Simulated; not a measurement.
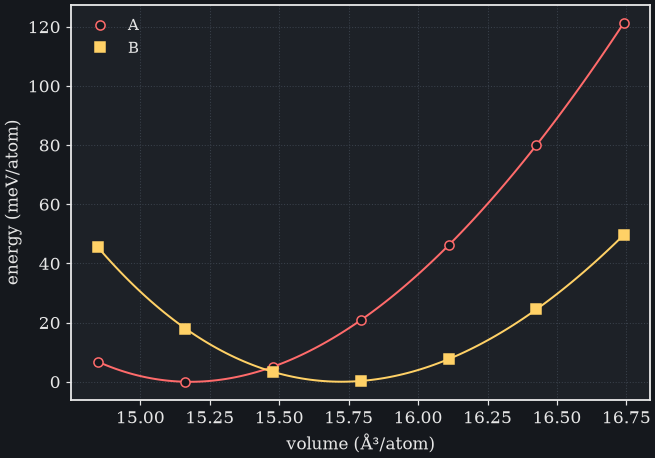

The figure compares two calculations of the energy against volume, each curve from its own zero. The first is for TaRu, space group P4/mmm (No. 123).

The cell holds 2 atoms.

Computed with an electronic-structure code: plane-wave DFT, no spin polarisation; energies at scaled volumes of the given cell, shape and fractions fixed, counted from the fit's minimum, third-order Birch-Murnaghan fit. Level: r2SCAN.

k mesh 9×9×8; occupations Fermi–Dirac; smearing width 0.05 eV; potentials built-in PAW; wave cutoff 500 eV; density cutoff 2000 eV.

In the second, the level changes from r2SCAN to LDA. The second calculation uses wave cutoff 420.0 eV.

> Which of A and B is the second calculation, and what did the change do?

A. The equilibrium volume falls from 15.72 to 15.18 Å³/atom (−3.4 %) and the bulk modulus rises from 270 to 288 GPa (+6.7 %).

For both, limits of the calculation: the atomic fractions, and in a volume scan the shape, are frozen while scaling, which makes layered, chain and framework solids too stiff.

V0 and the bulk modulus come from third-order Birch–Murnaghan fits.

Cost: 16 timed runs behind this (inputs of 2 atoms) needed 2.2 to 53 s of wall time each (median 6.8 s), on 2 threads of Intel Xeon Platinum 8488C (Sapphire Rapids) or Intel Xeon at 2.5 GHz (Skylake/Cascade Lake). The hosts were shared, and the program was a development build.
